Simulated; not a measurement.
**TiSi₂: a changed input and its effect**

System: TiSi₂ (6 atoms in the cell).
Method of the first run: DFT, PBEsol, all-electron LAPW, scalar-relativistic, no spin polarisation.

The structure derives from an entry of the Crystallography Open Database. Its volume is 0.94 times that of the source entry. Text and figures count atoms from 1; the logs count them from 0 in places.

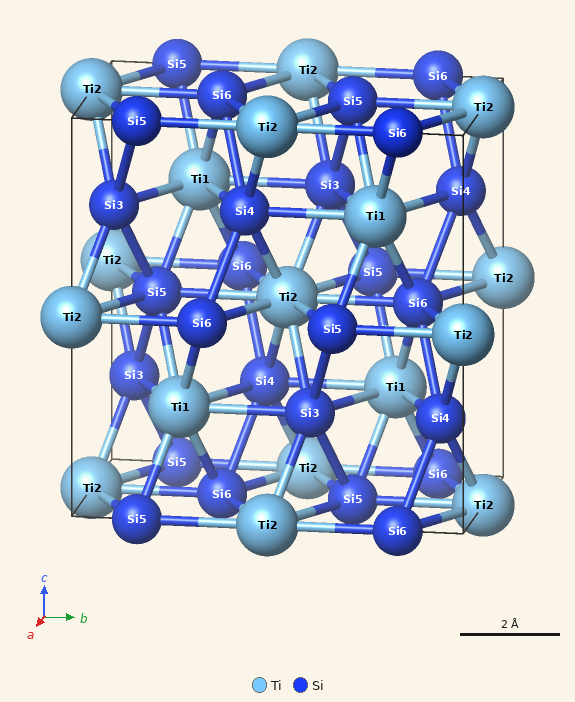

**Figure 1.** The structure as given in the input (ball-and-stick view of the cell 4 times as large as that of the calculation, set on its symmetry axes, seen slightly off an axis; atoms are numbered from 1 in the order of the input). An atom can appear more than once, as a periodic image.

### The input, the first run
```yaml
crystal:
  lattice:
    - [0.0, 4.0339355957, 4.1745062023]
    - [2.3377822484, 0.0, 4.1745062023]
    - [2.3377822484, 4.0339355957, 0.0]
  atoms:
    - { symbol: Ti, position: [0.75, 0.75, 0.75] }
    - { symbol: Ti, position: [0.5, 0.5, 0.5] }
    - { symbol: Si, position: [0.083, 0.417, 0.083] }
    - { symbol: Si, position: [0.417, 0.083, 0.417] }
    - { symbol: Si, position: [0.167, 0.833, 0.167] }
    - { symbol: Si, position: [0.833, 0.167, 0.833] }
kpoints:
  mp_grid: { grid: [8, 8, 8] }
  band_path:
    path:
      - [0.0, 0.0, 0.0]
      - [0.5, 0.0, 0.5]
      - [1.0, 0.5, 0.5]
      - [0.5, 0.5, 0.0]
      - [0.0, 0.0, 0.0]
      - [0.0, 0.4123673781, 0.4123673781]
      - [1.0, 0.5876326219, 0.5876326219]
      - [1.0, 0.5, 0.5]
      - [0.5, 0.0, 0.5]
    npoints: 5
scf:
  occupations: { method: fermi_dirac, width: 0.08 }
hamiltonian:
  xc: pbesol
  pseudopotentials: { kind: all_electron, lapw: { basis_error: 0.0005 } }
output:
  forces: true
  stress: true
  eigenvalues: true
```

Launched with:
```bash
dft run input.yaml --threads 2 --pin off --max-ram 8192MiB --backend cpu --events-out ev --progress --plain --runs-dir out
```

Hardware: 2 threads of Arm Neoverse V2, 24 GiB of memory available, shared host.

### Output, shortened to warnings, some set-up lines, iterations and results (the first run)
```
Basis set: ecut = 274.065614751242 eV, 815 PW (Γ), FFT grids on a1−a2, a2, a3, exchange–correlation at level 2
Symmetry: 8 space group operations
k-points: 95 of 512
Initial density: superposition of atomic densities (chi_scale 0.1, normalization cell, long waves kept (reshape's long-wave potential 0.00 eV rms))
[...]
SCF iter   1: F=—  HF=-77931.443178 eV  |F-HF|=—  |Δ(HF+E_count)|=         —  Δρ=2.95e-2  dr2=8.67e-1  ethr=1.20e-3  ⟨swp⟩=2.0  Hψ=28521  notcnv=0
SCF iter   2: F=—  HF=-77931.139667 eV  |F-HF|=—  |Δ(HF+E_count)|=   3.04e-1  Δρ=2.12e-2  dr2=6.77e-1  ethr=1.20e-3  ⟨swp⟩=2.1  Hψ=12450  notcnv=0  defer=1
SCF iter   3: F=—  HF=-77931.003767 eV  |F-HF|=—  |Δ(HF+E_count)|=   1.36e-1  Δρ=9.92e-3  dr2=6.41e-2  ethr=8.93e-5  ⟨swp⟩=2.0  Hψ=20977  notcnv=0
SCF iter   4: F=—  HF=-77930.936507 eV  |F-HF|=—  |Δ(HF+E_count)|=   6.73e-2  Δρ=3.75e-3  dr2=1.57e-2  ethr=8.90e-5  ⟨swp⟩=2.6  Hψ=12399  notcnv=0
SCF iter   5: F=—  HF=-77930.931507 eV  |F-HF|=—  |Δ(HF+E_count)|=         —  Δρ=4.17e-4  dr2=8.31e-5  ethr=2.18e-5  ⟨swp⟩=3.0  Hψ=12168  notcnv=0
SCF iter   6: F=—  HF=-77930.931398 eV  |F-HF|=—  |Δ(HF+E_count)|=   1.09e-4  Δρ=1.93e-4  dr2=3.53e-5  ethr=1.15e-7  ⟨swp⟩=3.0  Hψ=12456  notcnv=0
SCF iter   7: F=—  HF=-77930.931390 eV  |F-HF|=—  |Δ(HF+E_count)|=   8.13e-6  Δρ=3.47e-5  dr2=7.18e-7  ethr=4.91e-8  ⟨swp⟩=2.1  Hψ=11749  notcnv=0
SCF iter   8: F=-77930.931390 eV  HF=-77930.931390 eV  |F-HF|=2.26e-8  |Δ(HF+E_count)|=   2.38e-7  Δρ=7.23e-6  dr2=4.69e-8  ethr=9.97e-10  ⟨swp⟩=2.6  Hψ=11823  notcnv=0
SCF 1 converged in 8 iterations: F = -77930.931390 eV  dr2 = 4.69e-8
NSCF: frozen V_eff on 41 k-points
SCF converged after 8 iterations
Free energy (F): -77930.931390 eV
Harris-Foulkes:  -77930.931390 eV  (|F-HF|=2.26e-8)
Internal energy: -77930.890671 eV  (E = F + TS)
E sigma→0 (E₀):  -77930.911030 eV
Entropy (-TS):   -0.040719 eV (-6.786 meV/atom)
Fermi energy:    14.935174 eV
--- Per-component energies (eV) ---
  E_band       = -2860.072383
  E_kinetic    = 78465.233745
  E_xc         = -4469.083239
  E_electrostatic = -151927.041177  (all electrons and nuclei)
  E_smearing   = -0.040719  (= −TS)
  E_closure    = 0.000000  (closes the sum)
  E_atoms      = -77889.553484  (free atoms, spherical and without spin; not in F)
  Σ components = -77930.931390   (vs F -77930.931390, Δ=0.00e0)
  Basis errors (estimates in eV, not in F): energy 1.5e-4 per atom: plane waves 1.3e-4 (6.9e-5 summed), levels above the bands 9.1e-25, relativity 3.8e-9, radial functions 2.4e-5, core shells 1.8e-7; eigenvalues (radial functions only) 7.5e-7; not estimated: angular momenta, meshes, grids; target …
--- Forces (eV/Å), atoms counted from 1 ---
  atom   1  Ti    -0.00000000     0.00000000    -0.00000000
  atom   2  Ti     0.00000000    -0.00000000     0.00000000
  atom   3  Si    -0.00000000     0.18777210    -0.00000000
  atom   4  Si     0.00000000    -0.18777210     0.00000000
  atom   5  Si     0.00000000    -0.18777210     0.00000000
  atom   6  Si     0.00000000     0.18777210    -0.00000000
  max |Σ_I F_I| component: 2.78e-17 eV/Å
--- Stress (GPa, compression-positive) ---
        9.043270      -0.000000      -0.000000
       -0.000000       6.708916       0.000000
       -0.000000       0.000000      10.175136
  P = ⅓ Tr σ = 8.6424 GPa (86.424 kbar)
```

For the second run the input was changed thus:
```diff
-    - [0.0, 4.0339355957, 4.1745062023]
-    - [2.3377822484, 0.0, 4.1745062023]
-    - [2.3377822484, 4.0339355957, 0.0]
+    - [0.0, 4.1721904249, 4.3175787994]
+    - [2.4179049172, 0.0, 4.3175787994]
+    - [2.4179049172, 4.1721904249, 0.0]
```

How does the second run compare with the first run?

With the same functional and potentials, the second run lies 1.1 meV per atom lower. The pressure goes from 8.64 to −7.01 GPa. The largest force goes from 0.188 to 0.161 eV/Å. The volume per atom goes from 13.12 to 14.52 Å³. The number of SCF iterations is the same. The plane waves at Γ go from 815 to 807.

### Output, shortened to warnings, some set-up lines, iterations and results (the second run)
```
Basis set: ecut = 253.05988263530318 eV, 807 PW (Γ), FFT grids on a1−a2, a2, a3, exchange–correlation at level 2
Symmetry: 8 space group operations
k-points: 95 of 512
Initial density: superposition of atomic densities (chi_scale 0.1, normalization cell, long waves kept (reshape's long-wave potential 0.00 eV rms))
[...]
SCF iter   1: F=—  HF=-77931.421907 eV  |F-HF|=—  |Δ(HF+E_count)|=         —  Δρ=2.60e-2  dr2=7.12e-1  ethr=9.88e-4  ⟨swp⟩=2.1  Hψ=28540  notcnv=0
SCF iter   2: F=—  HF=-77931.160916 eV  |F-HF|=—  |Δ(HF+E_count)|=   2.61e-1  Δρ=2.02e-2  dr2=7.75e-1  ethr=9.88e-4  ⟨swp⟩=2.2  Hψ=12467  notcnv=0
SCF iter   3: F=—  HF=-77931.047470 eV  |F-HF|=—  |Δ(HF+E_count)|=   1.13e-1  Δρ=1.05e-2  dr2=7.99e-2  ethr=9.88e-4  ⟨swp⟩=2.5  Hψ=12559  notcnv=0
SCF iter   4: F=—  HF=-77930.944445 eV  |F-HF|=—  |Δ(HF+E_count)|=   1.03e-1  Δρ=4.05e-3  dr2=2.09e-2  ethr=1.11e-4  ⟨swp⟩=2.9  Hψ=12643  notcnv=0
SCF iter   5: F=—  HF=-77930.937928 eV  |F-HF|=—  |Δ(HF+E_count)|=         —  Δρ=5.25e-4  dr2=3.20e-4  ethr=4.49e-7  ⟨swp⟩=2.5  Hψ=20690  notcnv=0
SCF iter   6: F=—  HF=-77930.937811 eV  |F-HF|=—  |Δ(HF+E_count)|=   1.16e-4  Δρ=1.96e-4  dr2=3.76e-5  ethr=4.44e-7  ⟨swp⟩=2.0  Hψ=11754  notcnv=0
SCF iter   7: F=—  HF=-77930.937806 eV  |F-HF|=—  |Δ(HF+E_count)|=   5.65e-6  Δρ=3.76e-5  dr2=1.00e-6  ethr=5.23e-8  ⟨swp⟩=2.1  Hψ=11769  notcnv=0
SCF iter   8: F=-77930.937805 eV  HF=-77930.937805 eV  |F-HF|=4.36e-8  |Δ(HF+E_count)|=   3.82e-7  Δρ=8.25e-6  dr2=8.01e-8  ethr=1.39e-9  ⟨swp⟩=2.8  Hψ=11917  notcnv=0
SCF 1 converged in 8 iterations: F = -77930.937805 eV  dr2 = 8.01e-8
NSCF: frozen V_eff on 41 k-points
SCF converged after 8 iterations
Free energy (F): -77930.937805 eV
Harris-Foulkes:  -77930.937805 eV  (|F-HF|=4.36e-8)
Internal energy: -77930.893307 eV  (E = F + TS)
E sigma→0 (E₀):  -77930.915556 eV
Entropy (-TS):   -0.044498 eV (-7.416 meV/atom)
Fermi energy:    13.322450 eV
--- Per-component energies (eV) ---
  E_band       = -2983.729430
  E_kinetic    = 78441.563844
  E_xc         = -4461.989898
  E_electrostatic = -151910.467253  (all electrons and nuclei)
  E_smearing   = -0.044498  (= −TS)
  E_closure    = 0.000000  (closes the sum)
  E_atoms      = -77889.553484  (free atoms, spherical and without spin; not in F)
  Σ components = -77930.937805   (vs F -77930.937805, Δ=0.00e0)
  Basis errors (estimates in eV, not in F): energy 1.5e-4 per atom: plane waves 1.3e-4 (6.9e-5 summed), levels above the bands 4.9e-22, relativity 3.7e-9, radial functions 2.4e-5, core shells 5.5e-8; eigenvalues (radial functions only) 7.5e-7; not estimated: angular momenta, meshes, grids; target …
--- Forces (eV/Å), atoms counted from 1 ---
  atom   1  Ti     0.00000000     0.00000000     0.00000000
  atom   2  Ti    -0.00000000     0.00000000     0.00000000
  atom   3  Si     0.00000000     0.16133390     0.00000000
  atom   4  Si     0.00000000    -0.16133390     0.00000000
  atom   5  Si     0.00000000    -0.16133390     0.00000000
  atom   6  Si     0.00000000     0.16133390     0.00000000
  max |Σ_I F_I| component: 2.78e-17 eV/Å
--- Stress (GPa, compression-positive) ---
       -6.240761       0.000000       0.000000
        0.000000      -6.459090       0.000000
        0.000000       0.000000      -8.330511
  P = ⅓ Tr σ = -7.0101 GPa (-70.101 kbar)
```

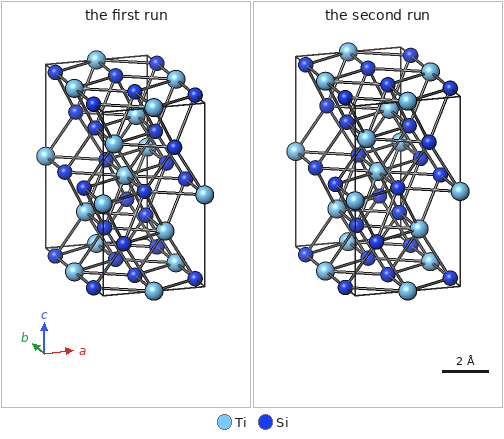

**Figure 2.** The two input geometries at one scale (ball-and-stick view of the cell 4 times as large as that of the calculation, set on its symmetry axes, seen slightly off an axis). No atom moves by more than 0.005 Å relative to the cell. The drawn cell changes as follows: a 4.676 → 4.836 Å (+3.4 %), b 8.068 → 8.344 Å (+3.4 %), c 8.349 → 8.635 Å (+3.4 %); the volume changes by +10.6 %. Among the contacts that change: Si–Ti 2.698 → 2.791 Å, Si–Si 2.486 → 2.572 Å, Si–Ti 2.484 → 2.569 Å.

### The two runs side by side

```csv
quantity,the first run,the second run
outcome,converged,converged
free energy per atom (eV),−12988.4886,−12988.4896
"energy per atom, smearing taken to zero (eV)",−12988.4852,−12988.4859
pressure (GPa),8.64,−7.01
volume per atom (Å³),13.12,14.52
largest force (eV/Å),0.188,0.161
SCF iterations,8,8
irreducible k-points,95,95
plane waves at Γ,815,807
wall time (shared host),44 s,41 s
```

For the first run: The cell is under a pressure of 8.6 GPa at this level, so it is not at its volume of zero pressure. For the second run: The cell is under a tension of 7.0 GPa at this level, so it is not at its volume of zero pressure.
